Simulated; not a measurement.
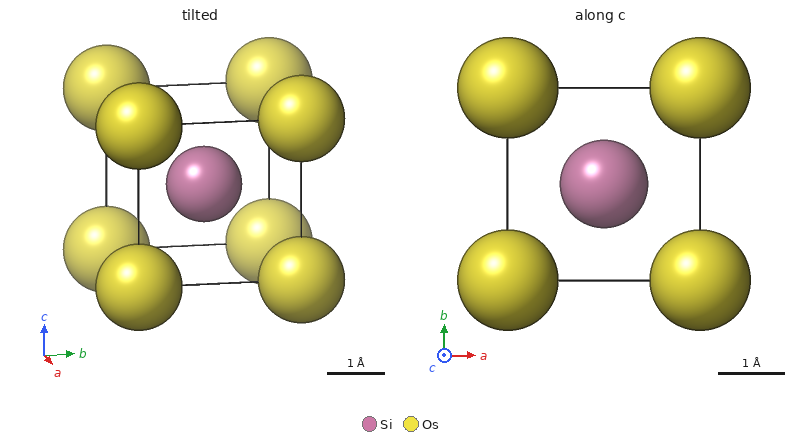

Spheres-only representation of a periodic structure, projected slightly off an axis and along the c axis. Lines trace the edges of the conventional unit cell.

### What is the formula unit?

SiOs. The cell holds 1 Si, 1 Os, counting shared atoms by their share.

### To which lattice type does it belong?

Primitive cubic.

### Which space group does it belong to?

Pm-3m (No. 221), with Si on 1b and Os on 1a.

### Which prototype does it follow?

Caesium chloride (CsCl, B2) type.

Starting structure: a structure listed in the Materials Project. The geometry was optimised with DFT PBE, scalar-relativistic, plane waves, PAW.

The PBE cell relaxation behind this (2 atoms in its input) needed 24 s on one thread of Intel Xeon Platinum 8259CL (Skylake/Cascade Lake), with a peak memory of 0.44 GiB. The host was shared, and the program was a development build.
